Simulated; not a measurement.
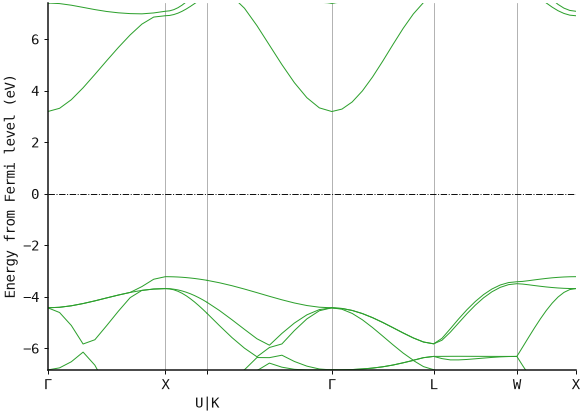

Band structure. Energies are counted from the Fermi level.

### Which of these calculations gave it?
A. Ge, space group Cmmm (No. 65), 1 atom in the primitive cell (a = 2.95 Å, b = 2.95 Å, c = 2.70 Å, α = 90.00°, β = 90.00°, γ = 123.51°); PBE+SOC
B. fluorite-type BeF₂, space group Fm-3m (No. 225), 3 atoms in the primitive cell, relaxed with r2SCAN (cubic a = 4.522 Å); PBE
C. In, space group I4/mmm, 1 atom in the primitive cell (a = 3.251 Å, c = 4.947 Å (tetragonal axes)); PBE

B. The bands leave a gap. The gap along this path is 6.41 eV and indirect, from the valence-band top at X to the conduction-band bottom at Γ; the smallest direct gap is 7.62 eV, at Γ. The top valence level at X is a single band, not degenerate (spin aside). The direct gaps are 10.13 eV at X and 7.62 eV at Γ. A face-centred cubic lattice: the path Γ–X–U|K–Γ–L–W–X runs through the special points of its Brillouin zone.

PBE, built-in PAW set, no spin polarisation, no spin-orbit coupling, 10×10×10 k mesh, 420 eV cutoff, Fermi-Dirac smearing of 0.02 eV.

LDA, GGA and most meta-GGA functionals understate gaps. The cell is at 5 GPa in this functional. The cell was built by a generator and needn't be a form met in nature.

Wall-clock times: PBE band structure (2 runs), 0.96 to 2.6 s each on 2 threads of Arm Neoverse V1; PBE band structure with spin-orbit coupling, 10 s on 2 threads of Arm Neoverse N1. The times give a sense of scale, and aren't a controlled comparison. The hosts were shared, so the times are rough. The program was a development build.
